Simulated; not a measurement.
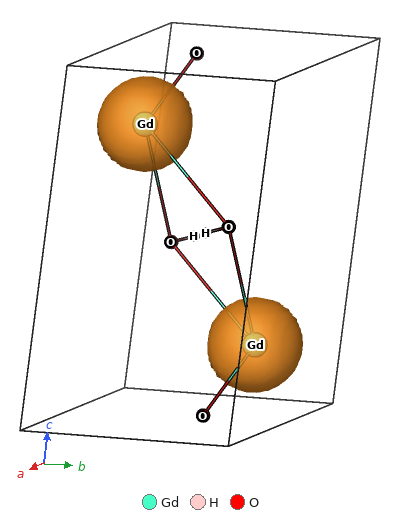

*GdHO₂. Isosurface of the spin density (up minus down) at +0.5 e/Å³ (orange), seen slightly off an axis. Sticks mark near contacts.*

Space group P2₁/m; a cell that goes back to a database of computed crystals (as listed there, or changed since), not necessarily the ambient phase; Hubbard U of 6 eV on Gd f only; spin-polarised.

Theory: DFT PBE+U, scalar-relativistic, plane waves, PAW.

**Describe the spin distribution.**

The largest spin moments sit on Gd: +6.9 μB (×2) in one cell of 8 atoms: parallel moments (a ferromagnetic arrangement) in this solution. The cell of the calculation (8 atoms) carries 14.0 μB of net spin moment.

Timing: the PBE+U cell relaxation behind this took 33 s of wall time on 8 threads of Intel Xeon Platinum 8488C (Sapphire Rapids). Shared host; development build.
